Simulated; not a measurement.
## Ti2O: one change and its effect

System: Ti2O (P-3m1, 3 atoms in the cell).
Method of run 1: DFT PBEsol+D3(BJ), scalar-relativistic, plane waves, PAW, no spin polarisation.

The structure derives from an entry of the Crystallography Open Database. Text and figures count atoms from 1; the logs count them from 0 in places.

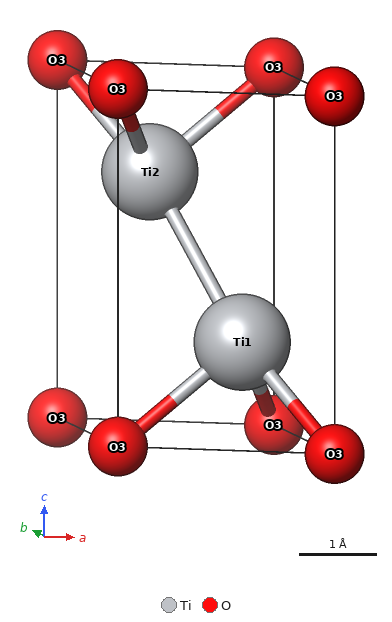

Fig. 1: The structure as given in the input (ball-and-stick view of the cell of the calculation, seen slightly off an axis; atoms are numbered from 1 in the order of the input). An atom can appear more than once, as a periodic image.

## Input file, run 1
```yaml
crystal:
  lattice:
    - [2.9193980238, 0.0, 0.0]
    - [-1.4596990119, 2.5282728524, 0.0]
    - [0.0, 0.0, 4.713]
  atoms:
    - { symbol: Ti, position: [0.6666666667, 0.3333333333, 0.27874] }
    - { symbol: Ti, position: [0.3333333333, 0.6666666667, 0.72126] }
    - { symbol: O, position: [0.0, 0.0, 0.0] }
basis:
  ecutwfc: 420
kpoints:
  mp_grid: { grid: [18, 18, 10] }
hamiltonian:
  xc: pbesol
  dispersion: d3bj
scf:
  occupations: { method: gaussian, width: 0.1 }
output:
  forces: true
  stress: true
  eigenvalues: true
relax:
  adjacent_minimum: "off"
  f_tol: 0.01
  max_steps: 60
  cell: { stress_tol: 0.05 }
```

Command:
```bash
dft run input.yaml --threads 1 --pin off --max-ram 2560MiB --backend cpu --events-out ev --progress --plain --runs-dir out
```

Hardware: 1 thread of Intel Xeon @ 2.50GHz (Skylake/Cascade Lake), 189 GiB of memory available, shared host.

## Output, shortened to warnings, some set-up lines, iterations and results (run 1)
```
Basis set: ecut = 420 eV, 687 PW (Γ), exchange–correlation on 40×40×64 points (8 copies of the dense FFT grid, shifted against one another)
Symmetry: 12 space group operations
k-points: 330 of 3240
Initial density: superposition of atomic densities (neutral atoms: chi_scale 0, normalization atom), corrected by the library's trained network
[...]
SCF iter   1: F=—  HF=-5513.181239 eV  |F-HF|=—  |Δ(HF+E_count)|=         —  Δρ=1.38e-2  dr2=6.69e-2  ethr=1.77e-3  ⟨swp⟩=4.2  Hψ=23548  notcnv=0
SCF iter   2: F=—  HF=-5513.169298 eV  |F-HF|=—  |Δ(HF+E_count)|=   1.19e-2  Δρ=6.50e-3  dr2=2.15e-2  ethr=2.23e-4  ⟨swp⟩=2.0  Hψ=10190  notcnv=0
SCF iter   3: F=—  HF=-5513.164625 eV  |F-HF|=—  |Δ(HF+E_count)|=   4.67e-3  Δρ=1.50e-3  dr2=1.33e-3  ethr=7.18e-5  ⟨swp⟩=2.0  Hψ=8339  notcnv=0
SCF iter   4: F=—  HF=-5513.164290 eV  |F-HF|=—  |Δ(HF+E_count)|=   3.36e-4  Δρ=4.14e-4  dr2=4.93e-5  ethr=4.44e-6  ⟨swp⟩=2.0  Hψ=9816  notcnv=0
SCF iter   5: F=—  HF=-5513.164270 eV  |F-HF|=—  |Δ(HF+E_count)|=   1.99e-5  Δρ=1.36e-4  dr2=5.42e-6  ethr=1.64e-7  ⟨swp⟩=2.0  Hψ=9727  notcnv=0
[... 39 lines ...]
SCF iter   4: F=—  HF=-5513.250786 eV  |F-HF|=—  |Δ(HF+E_count)|=   1.56e-9  Δρ=5.56e-7  dr2=3.46e-11  ethr=6.49e-12  ⟨swp⟩=2.0  Hψ=7903  notcnv=0
SCF iter   5: F=-5513.250786 eV  HF=-5513.250786 eV  |F-HF|=1.09e-11  |Δ(HF+E_count)|=  2.46e-11  Δρ=1.57e-7  dr2=1.38e-11  ethr=1.00e-12  ⟨swp⟩=1.6  Hψ=7622  notcnv=0
SCF iter   6: F=-5513.250786 eV  HF=-5513.250786 eV  |F-HF|=9.09e-13  |Δ(HF+E_count)|=  3.64e-12  Δρ=3.56e-8  dr2=5.67e-13  ethr=1.00e-12  ⟨swp⟩=4.0  Hψ=24043  notcnv=0
SCF 6 converged in 6 iterations: F = -5513.250786 eV  dr2 = 5.67e-13
relax step   6: F+E_penalty+E_count = -5513.25078575 eV  Δ(F+E_penalty+E_count) = +5.420e-4 eV  max|allowed force component| = 3.611e-3 eV/Å  Δτ_max = 0.0000 Å  P = -0.011 …
basis re-selected at this cell: Δ(F+E_penalty+E_count) = +5.420e-4 eV, ΔP = -0.036 GPa vs the last step (what re-selecting the basis moved, of the pressure what is left beyond the Pulay correction that the steps carried, after the strain that the cell walked since its last selection, with what the …
SCF converged after 6 iterations
Free energy (F): -5513.250786 eV
Harris-Foulkes:  -5513.250786 eV  (|F-HF|=9.09e-13)
Internal energy: -5513.245731 eV  (E = F + TS)
E sigma→0 (E₀):  -5513.248258 eV
Entropy (-TS):   -0.005055 eV (-1.685 meV/atom)
Fermi energy:    16.126092 eV
--- Per-component energies (eV) ---
  E_band       = -236.018316
  E_kinetic    = 726.597791
  E_local      = -1701.572546  (includes V_loc(G=0)·N_el)
  E_nonlocal   = 65.960675
  E_hartree    = 695.265841
  E_xc         = -269.415783
  E_vxc        = -340.828086  (∫ρ·V_xc dr)
  E_paw        = -2197.543942  (= ΣΔE_a)
  E_vpaw       = -376.710470  (= ΣTr[D̂ρ^β])
  E_aug_tail   = 0.002609  (compensation charges beyond the density's cutoff)
  E_ewald      = -2831.405084
  E_disp       = -1.449348  (pairwise vdW)
  E_core_change = 0.314057  (= ΣΔE_core)
  E_smearing   = -0.005055  (= −TS)
  E_closure    = 0.000000  (closes the sum)
  Σ components = -5513.250786   (vs F -5513.250786, Δ=0.00e0)
--- Forces (eV/Å), atoms counted from 1 ---
  atom   1  Ti    -0.00000000     0.00000000    -0.00361053
  atom   2  Ti     0.00000000    -0.00000000     0.00361053
  atom   3  O      0.00000000     0.00000000     0.00000000
  max |Σ_I F_I| component: 4.63e-18 eV/Å
--- Stress (GPa, compression-positive) ---
       -0.011444       0.000000      -0.000000
       -0.000000      -0.011444      -0.000000
       -0.000000      -0.000000      -0.008627
  P = ⅓ Tr σ = -0.0105 GPa (-0.105 kbar)
--- Relaxed structure (5 steps of the walk, 5 accepted, 1 SCFs on fresh bases) ---
  F+E_penalty+E_count = -5513.25078575 eV   max|allowed force component| = 3.611e-3 eV/Å   (the final SCF, on the basis selected at the relaxed cell)
  cell:  # Å, volume = 34.5408 Å³
    - [2.9188116038006067, -2.29650626741724e-34, -2.573091654236351e-18]
    - [-1.4594058019003033, 2.5277649977521253, 1.2865458271181743e-18]
    - [-4.153932032383971e-18, -1.390282425096834e-33, 4.681544106509272]
  atoms:
    - { symbol: Ti, position: [0.6666666666666667, 0.33333333333333337, 0.26417707625157183] }
[...]
```

Run 2 used a changed input.

## The two runs side by side

| quantity | run 1 | run 2 |
| --- | --- | --- |
| outcome | converged | converged |
| free energy per atom (eV) | −1837.7503 | −1837.2749 |
| energy per atom, smearing taken to zero (eV) | −1837.7494 | −1837.2741 |
| gap on the mesh (eV) | 0.00 | 0.00 |
| pressure (GPa) | −0.01 | 0.01 |
| volume per atom (Å³) | 11.51 | 11.89 |
| largest force (eV/Å) | 0.004 | 0.000 |
| SCF iterations | 37 | 51 |
| irreducible k-points | 330 | 330 |
| wall time (shared host) | 2.9 min | 3.4 min |

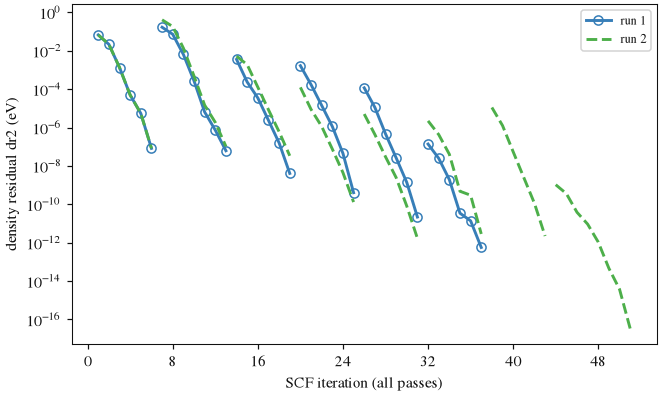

Fig. 2: Convergence of the two runs: density residual dr2 against the SCF iteration. A break in a curve parts two SCF passes. Run 1 takes 37 iterations in all, and run 2 takes 51.

What was changed in the input?

The change (lines with − go, lines with + come):
```diff
-  dispersion: d3bj
```

The total energies belong to different models, so their difference says nothing on which is more stable or more accurate. The volume per atom goes from 11.51 to 11.89 Å³. The SCF takes 51 iterations over all geometry steps against 37.

## Output, shortened to warnings, some set-up lines, iterations and results (run 2)
```
Basis set: ecut = 420 eV, 687 PW (Γ), exchange–correlation on 40×40×64 points (8 copies of the dense FFT grid, shifted against one another)
Symmetry: 12 space group operations
k-points: 330 of 3240
Initial density: superposition of atomic densities (neutral atoms: chi_scale 0, normalization atom), corrected by the library's trained network
[...]
SCF iter   1: F=—  HF=-5511.741651 eV  |F-HF|=—  |Δ(HF+E_count)|=         —  Δρ=1.38e-2  dr2=6.69e-2  ethr=1.77e-3  ⟨swp⟩=4.2  Hψ=23548  notcnv=0
SCF iter   2: F=—  HF=-5511.729710 eV  |F-HF|=—  |Δ(HF+E_count)|=   1.19e-2  Δρ=6.50e-3  dr2=2.15e-2  ethr=2.23e-4  ⟨swp⟩=2.0  Hψ=10190  notcnv=0
SCF iter   3: F=—  HF=-5511.725037 eV  |F-HF|=—  |Δ(HF+E_count)|=   4.67e-3  Δρ=1.50e-3  dr2=1.33e-3  ethr=7.18e-5  ⟨swp⟩=2.0  Hψ=8339  notcnv=0
SCF iter   4: F=—  HF=-5511.724701 eV  |F-HF|=—  |Δ(HF+E_count)|=   3.36e-4  Δρ=4.14e-4  dr2=4.93e-5  ethr=4.44e-6  ⟨swp⟩=2.0  Hψ=9816  notcnv=0
SCF iter   5: F=—  HF=-5511.724681 eV  |F-HF|=—  |Δ(HF+E_count)|=   1.99e-5  Δρ=1.36e-4  dr2=5.42e-6  ethr=1.64e-7  ⟨swp⟩=2.0  Hψ=9727  notcnv=0
[... 57 lines ...]
SCF iter   6: F=-5511.824763 eV  HF=-5511.824763 eV  |F-HF|=9.09e-13  |Δ(HF+E_count)|=  9.09e-13  Δρ=1.88e-8  dr2=4.61e-14  ethr=1.00e-12  ⟨swp⟩=1.0  Hψ=6270  notcnv=0
SCF iter   7: F=-5511.824763 eV  HF=-5511.824763 eV  |F-HF|=2.73e-12  |Δ(HF+E_count)|=  9.09e-13  Δρ=3.69e-9  dr2=3.75e-15  ethr=1.00e-12  ⟨swp⟩=1.0  Hψ=6270  notcnv=0
SCF iter   8: F=-5511.824763 eV  HF=-5511.824763 eV  |F-HF|=1.82e-12  |Δ(HF+E_count)|=  1.82e-12  Δρ=4.42e-10  dr2=3.35e-17  ethr=1.00e-12  ⟨swp⟩=2.0  Hψ=15960  notcnv=0
SCF 8 converged in 8 iterations: F = -5511.824763 eV  dr2 = 3.35e-17
relax step   8: F+E_penalty+E_count = -5511.82476324 eV  Δ(F+E_penalty+E_count) = -3.910e-5 eV  max|allowed force component| = 1.430e-4 eV/Å  Δτ_max = 0.0000 Å  P = +0.013 …
basis re-selected at this cell: Δ(F+E_penalty+E_count) = -3.910e-5 eV, ΔP = +0.001 GPa vs the last step (what re-selecting the basis moved, of the pressure what is left beyond the Pulay correction that the steps carried, after the strain that the cell walked since its last selection, with what the …
SCF converged after 8 iterations
Free energy (F): -5511.824763 eV
Harris-Foulkes:  -5511.824763 eV  (|F-HF|=1.82e-12)
Internal energy: -5511.819574 eV  (E = F + TS)
E sigma→0 (E₀):  -5511.822168 eV
Entropy (-TS):   -0.005190 eV (-1.730 meV/atom)
Fermi energy:    15.553623 eV
--- Per-component energies (eV) ---
  E_band       = -253.180835
  E_kinetic    = 723.928581
  E_local      = -1748.990801  (includes V_loc(G=0)·N_el)
  E_nonlocal   = 65.874597
  E_hartree    = 710.956246
  E_xc         = -268.599922
  E_vxc        = -339.736587  (∫ρ·V_xc dr)
  E_paw        = -2197.171717  (= ΣΔE_a)
  E_vpaw       = -376.171703  (= ΣTr[D̂ρ^β])
  E_aug_tail   = 0.002585  (compensation charges beyond the density's cutoff)
  E_ewald      = -2798.133200
  E_core_change = 0.314057  (= ΣΔE_core)
  E_smearing   = -0.005190  (= −TS)
  E_closure    = -0.000000  (closes the sum)
  Σ components = -5511.824763   (vs F -5511.824763, Δ=0.00e0)
--- Forces (eV/Å), atoms counted from 1 ---
  atom   1  Ti     0.00000000     0.00000000     0.00014303
  atom   2  Ti     0.00000000    -0.00000000    -0.00014303
  atom   3  O      0.00000000     0.00000000     0.00000000
  max |Σ_I F_I| component: 6.94e-18 eV/Å
--- Stress (GPa, compression-positive) ---
        0.015259       0.000000       0.000000
        0.000000       0.015259       0.000000
        0.000000       0.000000       0.007886
  P = ⅓ Tr σ = 0.0128 GPa (0.128 kbar)
--- Relaxed structure (6 steps of the walk, 6 accepted, 2 SCFs on fresh bases) ---
  F+E_penalty+E_count = -5511.82476324 eV   max|allowed force component| = 1.430e-4 eV/Å   (the final SCF, on the basis selected at the relaxed cell)
  cell:  # Å, volume = 35.6697 Å³
    - [2.952803126640615, -5.052313788317926e-33, 5.146986273413012e-18]
    - [-1.4764015633203076, 2.557202520044892, -2.5734931367065062e-18]
    - [8.309160350417531e-18, 1.4844161309627658e-33, 4.723886974533304]
  atoms:
    - { symbol: Ti, position: [0.6666666666666667, 0.33333333333333337, 0.2626824542155234] }
[...]
```
